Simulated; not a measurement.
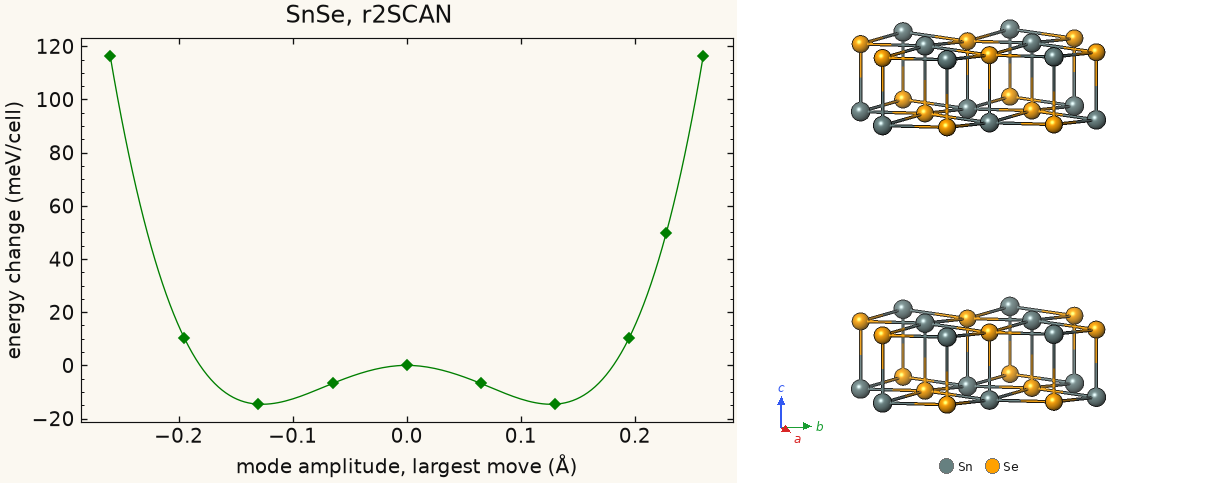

Plotted: energy change against mode amplitude for SnSe, space group P4/nmm (No. 129). The slab (repeated in the plane, vacuum cut away) is drawn beside the plot.

Structure:
```xyz
8
Lattice="4.2861 0.0000 0.0000 0.0000 4.2861 0.0000 0.0000 0.0000 21.9797" Properties=species:S:1:pos:R:3 pbc="T T T"
Sn    2.1430    0.0000    4.0816
Sn    2.1430    0.0000   15.0714
Sn    0.0000    2.1430    6.9083
Sn    0.0000    2.1430   17.8981
Se    2.1430    0.0000    6.7597
Se    2.1430    0.0000   17.7496
Se    0.0000    2.1430    4.2301
Se    0.0000    2.1430   15.2200
```

Displacement pattern for amplitude 1 (x, y, z for each atom, in the order of the cell):
```json
{"atom": "Sn1", "x": "0.00", "y": "0.00", "z": "0.00"}
{"atom": "Sn2", "x": "-0.47", "y": "-0.47", "z": "0.00"}
{"atom": "Sn3", "x": "0.00", "y": "0.00", "z": "0.00"}
{"atom": "Sn4", "x": "-0.47", "y": "-0.47", "z": "0.00"}
{"atom": "Se5", "x": "0.00", "y": "0.00", "z": "0.00"}
{"atom": "Se6", "x": "0.71", "y": "0.71", "z": "0.00"}
{"atom": "Se7", "x": "0.00", "y": "0.00", "z": "0.00"}
{"atom": "Se8", "x": "0.71", "y": "0.71", "z": "0.00"}
```

Calculation: a normal mode of the cell frozen into a crystal at growing amplitude, by plane-wave density functional theory with PAW datasets, free energies less that of the undisturbed cell, pressure positive in compression; scalar-relativistic. Level: r2SCAN, no spin polarisation.

wave cutoff 500 eV; k mesh 6×6×2; occupations Gaussian; smearing width 0.05 eV; k shift (0, 0, 0) (mesh steps); start relaxed.

The points at mode amplitude −0.195, −0.065, 0.13 and 0.26 follow from computed ones by symmetry.

From this curve and the settings, what does the calculation give for the force along the mode, pressure and gap on the k mesh at the same points?

The force along the mode goes from 2.55 eV/Å at mode amplitude −0.2600 Å to −2.55 eV/Å at 0.2600 Å, not monotonically, and changes sign near −0.122 Å, 0.000 Å and 0.122 Å. The pressure goes from 0.710 GPa at mode amplitude −0.2600 Å to 0.710 GPa at 0.2600 Å, not monotonically, with a low of −0.018 GPa at 0.0000 Å. The gap on the k mesh stays open and runs from 1.721 eV at mode amplitude −0.2600 Å to 1.721 eV at 0.2600 Å, with its largest value, 1.765 eV, at 0.0000 Å.

```
mode amplitude, largest move (Å)  force along the mode (eV/Å)  pressure (GPa)  gap on the k mesh (eV)
                         -0.2600                         2.55           0.710                   1.721
                         -0.1950                         0.87           0.362                   1.742
                         -0.1300                         0.02           0.141                   1.756
                         -0.0650                        -0.18           0.020                   1.764
                          0.0000                         0.00          -0.018                   1.765
                          0.0650                         0.18           0.020                   1.764
                          0.1300                        -0.02           0.141                   1.756
                          0.1950                        -0.87           0.362                   1.742
                          0.2275                        -1.59           0.518                   1.732
                          0.2600                        -2.55           0.710                   1.721
```

Timing: 6 of the runs behind this (r2SCAN single point; inputs of 8 atoms) took 82 s to 2.3 min of wall time each (median 98 s), on 2 threads of Intel Xeon at 2.5 GHz (Skylake/Cascade Lake). Launch command: `dft run input.yaml --threads 2 --pin off --max-ram 5120MiB --backend cpu --events-out ev --progress --plain --runs-dir out`. The hosts were shared with other jobs. The program was a development build.
